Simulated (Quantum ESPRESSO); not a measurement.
Geometry relaxation, with input and output: HfB

The run: geometry relaxation of HfB (I4/mmm, 2 atoms in the cell). Method and program: Kohn-Sham DFT of a periodic cell, PBEsol, GBRV 1.5 PBEsol, no spin polarisation (Quantum ESPRESSO 7.5).

The structure derives from an entry of the Crystallography Open Database.

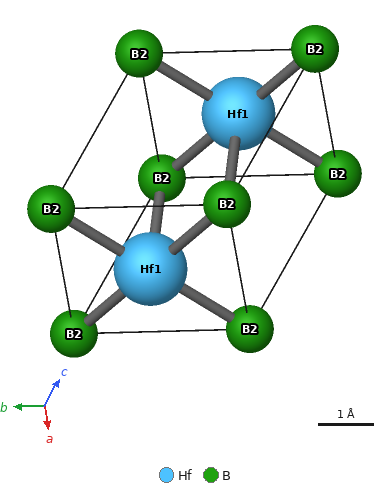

The input geometry (ball-and-stick view of the reduced cell, seen at an oblique angle; atoms are numbered from 1 in the order of the input). An atom can appear more than once, as a periodic image. Near neighbours in the periodic cell (some may lie outside the picture): Hf has 6 B at 2.31 to 2.33 Å; B has 6 Hf at 2.31 to 2.33 Å.

Input
```
&CONTROL
  calculation = 'relax'
  prefix = 'pwscf'
  outdir = './tmp'
  pseudo_dir = './pseudo'
  tprnfor = .true.
  tstress = .true.
  disk_io = 'low'
  nstep = 40
  forc_conv_thr = 0.0004
  etot_conv_thr = 1d-05
/
&SYSTEM
  ibrav = 0
  nat = 2
  ntyp = 2
  ecutwfc = 45
  ecutrho = 360
  nbnd = 13
  occupations = 'smearing'
  smearing = 'fd'
  degauss = 0.00367493
/
&ELECTRONS
  conv_thr = 4d-10
  electron_maxstep = 120
  mixing_beta = 0.5
/
&IONS
  ion_dynamics = 'bfgs'
/
ATOMIC_SPECIES
Hf   178.4900 hf_pbesol_v1.uspp.F.UPF
B     10.8100 b_pbesol_v1.4.uspp.F.UPF
CELL_PARAMETERS angstrom
   0.0000000000    2.3100000000    2.3331000000
   2.3100000000    0.0000000000    2.3331000000
   2.3100000000    2.3100000000    0.0000000000
ATOMIC_POSITIONS crystal
Hf     0.5000000000    0.5000000000    0.5000000000
B      0.0000000000    0.0000000000    0.0000000000
K_POINTS automatic
10 10 10 0 0 0
```

Hardware: 2 threads of Arm Neoverse V2, 24 GiB of memory available, shared host.

Launch command:
```bash
OMP_NUM_THREADS=1 mpirun -n 2 pw.x -nk 2 -in pw.in > pw.out
```

What the program printed
```
This program is part of the open-source Quantum ESPRESSO suite
     for quantum simulation of materials; please cite
         "P. Giannozzi et al., J. Phys.:Condens. Matter 21 395502 (2009);
         "P. Giannozzi et al., J. Phys.:Condens. Matter 29 465901 (2017);
         "P. Giannozzi et al., J. Chem. Phys. 152 154105 (2020);
          URL
     in publications or presentations arising from this work. More details at

     Message from routine setup:
     using ibrav=0 with symmetry is DISCOURAGED, use correct ibrav instead

     K-points division:     npool     =       2
     Subspace diagonalization in iterative solution of the eigenvalue problem:
     a serial algorithm will be used

     G-vector sticks info
     --------------------
     sticks:   dense  smooth     PW     G-vecs:    dense   smooth      PW
     Sum         955     475    151                19427     6855    1243

     Using Slab Decomposition

     bravais-lattice index     =            0
     lattice parameter (alat)  =       6.2044  a.u.
     unit-cell volume          =     168.0289 (a.u.)^3
     number of atoms/cell      =            2
     number of atomic types    =            2
     number of electrons       =        15.00
     number of Kohn-Sham states=           13
     kinetic-energy cutoff     =      45.0000  Ry
     charge density cutoff     =     360.0000  Ry
     scf convergence threshold =      4.0E-10
     mixing beta               =       0.5000
     number of iterations used =            8  plain     mixing
     energy convergence thresh.=      1.0E-05
     force convergence thresh. =      4.0E-04
     Exchange-correlation= SLA  PW   PSX  PSC
                           (   1   4  10   8   0   0   0)
     nstep                     =           40

     celldm(1)=   6.204364  celldm(2)=   0.000000  celldm(3)=   0.000000
     celldm(4)=   0.000000  celldm(5)=   0.000000  celldm(6)=   0.000000

     crystal axes: (cart. coord. in units of alat)
               a(1) = (   0.000000   0.703580   0.710616 )
               a(2) = (   0.703580   0.000000   0.710616 )
               a(3) = (   0.703580   0.703580   0.000000 )

     reciprocal axes: (cart. coord. in units 2 pi/alat)
               b(1) = ( -0.710651  0.710651  0.703615 )
               b(2) = (  0.710651 -0.710651  0.703615 )
               b(3) = (  0.710651  0.710651 -0.703615 )

     PseudoPot. # 1 for Hf read from file:
     hf_pbesol_v1.uspp.F.UPF
     Pseudo is Ultrasoft + core correction, Zval = 12.0
     Generated by new atomic code, or converted to UPF format
     Using radial grid of  921 points,  8 beta functions with:
                l(1) =   0
                l(2) =   0
                l(3) =   0
                l(4) =   1
                l(5) =   1
                l(6) =   2
                l(7) =   2
                l(8) =   3
     Q(r) pseudized with  6 coefficients,  rinner =    1.200   1.200   1.200
                                                       1.200   1.200   1.200
                                                       1.200

     PseudoPot. # 2 for B  read from file:
     b_pbesol_v1.4.uspp.F.UPF
     Pseudo is Ultrasoft + core correction, Zval =  3.0
     Generated by new atomic code, or converted to UPF format
     Using radial grid of  781 points,  4 beta functions with:
                l(1) =   0
                l(2) =   0
                l(3) =   1
                l(4) =   1
     Q(r) pseudized with  8 coefficients,  rinner =    1.100   1.100   1.100

     atomic species   valence    mass     pseudopotential
     Hf               12.00   178.49000     Hf( 1.00)
     B                 3.00    10.81000     B ( 1.00)

     16 Sym. Ops., with inversion, found

   Cartesian axes

     site n.     atom                  positions (alat units)
         1        Hf     tau(   1) = (   0.7035801   0.7035801   0.7106159  )
         2        B      tau(   2) = (   0.0000000   0.0000000   0.0000000  )

     number of k points=   102  Fermi-Dirac smearing, width (Ry)=  0.0037

     Number of k-points >= 100: set verbosity='high' to print them.

     Dense  grid:    19427 G-vectors     FFT dimensions: (  40,  40,  40)

     Smooth grid:     6855 G-vectors     FFT dimensions: (  27,  27,  27)

     Initial potential from superposition of free atoms

     starting charge      12.9997, renormalised to      15.0000

     negative rho (up, down):  1.240E-01 0.000E+00
     Starting wfcs are   17 randomized atomic wfcs

     Self-consistent Calculation

     iteration #  1     ecut=    45.00 Ry     beta= 0.50
     Davidson diagonalization with overlap
     ethr =  1.00E-02,  avg # of iterations =  2.6

     negative rho (up, down):  1.126E-01 0.000E+00

     total energy              =    -164.40909252 Ry
     estimated scf accuracy    <       2.58389944 Ry

     iteration #  2     ecut=    45.00 Ry     beta= 0.50
     Davidson diagonalization with overlap
     ethr =  1.00E-02,  avg # of iterations =  2.1

     negative rho (up, down):  1.123E-01 0.000E+00

     total energy              =    -164.93501913 Ry
     estimated scf accuracy    <       0.15801101 Ry

     iteration #  3     ecut=    45.00 Ry     beta= 0.50
     Davidson diagonalization with overlap
     ethr =  1.05E-03,  avg # of iterations =  1.9

     negative rho (up, down):  1.132E-01 0.000E+00

     total energy              =    -164.93894299 Ry
     estimated scf accuracy    <       0.01682823 Ry

     iteration #  4     ecut=    45.00 Ry     beta= 0.50
     Davidson diagonalization with overlap
     ethr =  1.12E-04,  avg # of iterations =  3.1

     negative rho (up, down):  1.140E-01 0.000E+00

     total energy              =    -164.94136743 Ry
     estimated scf accuracy    <       0.00055099 Ry

     iteration #  5     ecut=    45.00 Ry     beta= 0.50
     Davidson diagonalization with overlap
     ethr =  3.67E-06,  avg # of iterations =  3.1

     negative rho (up, down):  1.140E-01 0.000E+00

     total energy              =    -164.94146095 Ry
     estimated scf accuracy    <       0.00025597 Ry

     iteration #  6     ecut=    45.00 Ry     beta= 0.50
     Davidson diagonalization with overlap
     ethr =  1.71E-06,  avg # of iterations =  2.0

     negative rho (up, down):  1.140E-01 0.000E+00

     total energy              =    -164.94150700 Ry
     estimated scf accuracy    <       0.00000155 Ry

     iteration #  7     ecut=    45.00 Ry     beta= 0.50
     Davidson diagonalization with overlap
     ethr =  1.04E-08,  avg # of iterations =  2.2

     negative rho (up, down):  1.140E-01 0.000E+00

     total energy              =    -164.94150723 Ry
     estimated scf accuracy    <       0.00000050 Ry

     iteration #  8     ecut=    45.00 Ry     beta= 0.50
     Davidson diagonalization with overlap
     ethr =  3.31E-09,  avg # of iterations =  1.8

     negative rho (up, down):  1.140E-01 0.000E+00

     total energy              =    -164.94150725 Ry
     estimated scf accuracy    <       0.00000004 Ry

     iteration #  9     ecut=    45.00 Ry     beta= 0.50
     Davidson diagonalization with overlap
     ethr =  2.74E-10,  avg # of iterations =  2.0

     negative rho (up, down):  1.140E-01 0.000E+00

     total energy              =    -164.94150726 Ry
     estimated scf accuracy    <          1.0E-09 Ry

     iteration # 10     ecut=    45.00 Ry     beta= 0.50
     Davidson diagonalization with overlap
     ethr =  6.93E-12,  avg # of iterations =  2.2

     negative rho (up, down):  1.140E-01 0.000E+00

     End of self-consistent calculation

     Number of k-points >= 100: set verbosity='high' to print the bands.

     the Fermi energy is    14.6725 ev

!    total energy              =    -164.94150726 Ry
     estimated scf accuracy    <          3.1E-11 Ry
     smearing contrib. (-TS)   =      -0.00081794 Ry
     internal energy E=F+TS    =    -164.94068932 Ry

     The total energy is F=E-TS. E is the sum of the following terms:
     one-electron contribution =     -10.37388415 Ry
     hartree contribution      =      12.90851830 Ry
     xc contribution           =     -78.43750132 Ry
     ewald contribution        =     -89.03782215 Ry

     convergence has been achieved in  10 iterations

     negative rho (up, down):  1.140E-01 0.000E+00

     Forces acting on atoms (cartesian axes, Ry/au):

     atom    1 type  1   force =     0.00000000    0.00000000   -0.00000000
     atom    2 type  2   force =     0.00000000    0.00000000    0.00000000

     Total force =     0.000000     Total SCF correction =     0.000000

     Computing stress (Cartesian axis) and pressure

     negative rho (up, down):  1.140E-01 0.000E+00
          total   stress  (Ry/bohr**3)                   (kbar)     P=      222.65
   0.00162289  -0.00000000  -0.00000000          238.74       -0.00       -0.00
  -0.00000000   0.00162289  -0.00000000           -0.00      238.74       -0.00
  -0.00000000  -0.00000000   0.00129477           -0.00       -0.00      190.47

     BFGS Geometry Optimization
     Energy error            =      7.7E-62 Ry
     Gradient error          =      2.8E-31 Ry/Bohr

     bfgs converged in   1 scf cycles and   0 bfgs steps
     (criteria: energy <  1.0E-05 Ry, force <  4.0E-04 Ry/Bohr)

     End of BFGS Geometry Optimization

     Final energy             =    -164.9415072620 Ry
Begin final coordinates

ATOMIC_POSITIONS (crystal)
Hf               0.5000000000        0.5000000000        0.5000000000
B                0.0000000000        0.0000000000        0.0000000000
End final coordinates

=------------------------------------------------------------------------------=
   JOB DONE.
=------------------------------------------------------------------------------=
```

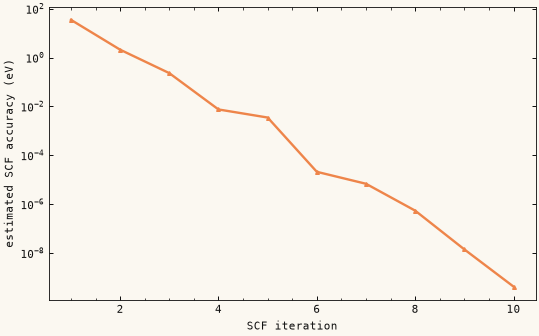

Convergence of the self-consistent field: estimated SCF accuracy against the iteration. The field takes 10 iterations in all.

Key numbers

| quantity | value |
| --- | --- |
| outcome | converged |
| space group (tolerance 0.01 Å) | I4/mmm (139) |
| electrons treated | 15 |
| free energy | −2244.1435 eV |
| Fermi energy | 14.673 eV |
| gap on the k-point mesh | none (metallic) |
| pressure | 22.26 GPa |
| final volume | 24.90 Å³ |
| largest force (length of the vector) | under 0.001 eV/Å |
| wall time | 12 s (CPU time 24 s) |
| peak memory | 0.24 GiB |

Notes on the run: negative rho. Spin–orbit coupling is left out, which matters for Hf. The cell is under a pressure of 22 GPa at this level, so it is not at its equilibrium volume.
